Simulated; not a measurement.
This input was run:

```
crystal:
  lattice:
    - [3.8725942931, 0.0, 0.0]
    - [0.0, 7.7808430251, 0.0]
    - [0.0, 0.0, 7.2118146483]
  atoms:
    - { symbol: Cl, position: [0.0, 0.0, 0.3623994599] }
    - { symbol: Cl, position: [0.0, 0.5, 0.3574530307] }
    - { symbol: Cl, position: [0.5, 0.7694396772, 0.6501233047] }
    - { symbol: Cl, position: [0.5, 0.2305603228, 0.6501233047] }
    - { symbol: Gd, position: [0.0, 0.0, 0.8204076985], spin: 7.56 }
    - { symbol: Bi, position: [0.0, 0.5, 0.8309285542] }
    - { symbol: Bi, position: [0.5, 0.7532674041, 0.1695746544] }
    - { symbol: Bi, position: [0.5, 0.2467325959, 0.1695746544] }
    - { symbol: O, position: [0.5, 0.0, 0.9995421574] }
    - { symbol: O, position: [0.5, 0.5, 0.9968264047] }
    - { symbol: O, position: [0.0, 0.7478086277, 0.9965228883] }
    - { symbol: O, position: [0.0, 0.2521913723, 0.9965228883] }
basis:
  ecutwfc: 420
kpoints:
  mp_grid: { grid: [6, 4, 4] }
hamiltonian:
  xc: pbesol
  hubbard: { sites: [{ species: Gd, l: f, u_eff: 7.0 }] }
scf:
  occupations: { method: gaussian, width: 0.02 }
  lower_state_search: "off"
output:
  forces: true
  stress: true
  eigenvalues: true
  populations: true
  hubbard: { sites: [{ species: Gd, l: f }] }
magnetization:
  spin_polarized: true
relax:
  adjacent_minimum: "off"
  f_tol: 0.01
  max_steps: 50
  cell: { stress_tol: 0.1 }
```

Run as:
```bash
dft run input.yaml --threads 8 --pin off --max-ram 14336MiB --backend cpu --events-out ev --progress --plain --runs-dir out
```

How will the Gd f shell be filled?

Counting eigenvalues over 0.6 as filled, Gd has 7 filled f states (f⁷), 7 up and 0 down; the eigenvalues sum to 7.0.

The run may have settled in a state above the lowest, so this need not be the ground state. Spin-orbit coupling is left out, which matters for Bi and Gd. Open shells can settle in several states, and this one need not be the lowest.

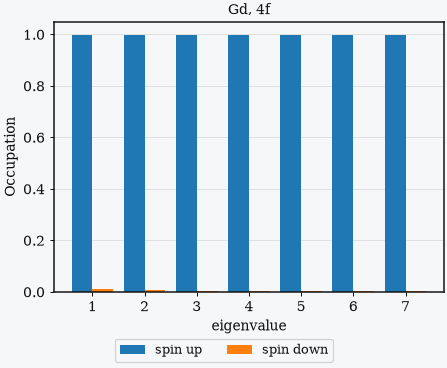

Eigenvalues of the local occupation matrix of the f shell (Löwdin-orthogonalised atomic projectors).

The PBEsol+U cell relaxation behind this (12 atoms in its input) needed 1.9 min on 8 threads of Arm Neoverse V1, with a peak memory of 1.7 GiB. The host was shared, and the program was a development build.
